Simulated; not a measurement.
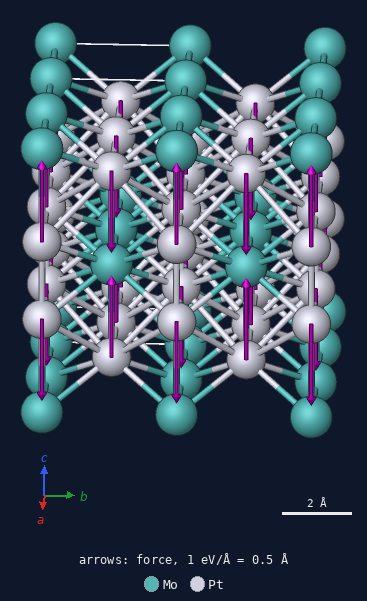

Starting geometry of crystalline MoPt2 (set up in Immm) (coarse preliminary run) with the computed forces as purple arrows. Style: ball-and-stick. Shown: the conventional cell (2 times the calculation's cell), repeated 3 × 2 × 1 with one cell outlined, from a free direction. Lengths and directions refer to the drawn axes.

Level of theory: DFT PBE, scalar-relativistic, plane waves, PAW. Settings: plane-wave cutoff 420 eV; k-point mesh 8 × 8 × 8; occupations gaussian; smearing width 0.1 eV; no spin polarisation; cell and atoms relaxed; force threshold 0.05 eV/Å; at most 70 steps.

Is this structure relaxed? If not, where do the atoms go?

It isn't relaxed: the largest force vector, on Pt atoms, is 5.12 eV/Å. The atoms end up moving mostly along the starting forces (cosine between the two patterns 1.00). After 4 accepted moves (5 points after the start) the energy has fallen by 228 meV per atom. The largest force component goes from 5.1 to 0.00081 eV/Å. Pressure: 21.71 GPa at the start and −0.04 GPa at the end. At 1 point the geometry stayed and the basis and grid were re-selected for the new cell (energy shift of 0.3 meV per atom at most each time). The largest moves relative to the cell, 0.13 Å, are those of Pt atoms. Mo stays in place. Cell: a 2.748 → 2.782 Å (+1.2 %), b 3.915 → 3.970 Å (+1.4 %), c 8.238 → 8.363 Å (+1.5 %). Volume +4.2 %. Near-neighbour distances that change, for instance: Pt–Pt 2.422 → 2.728 Å, Pt–Pt 2.933 → 2.826 Å, Mo–Pt 2.681 → 2.781 Å, Mo–Pt 2.908 → 2.817 Å. The space group stays Immm (No. 71). The run took 20 s on 2 threads of Arm Neoverse V1 (shared host), peak memory 0.41 GiB.
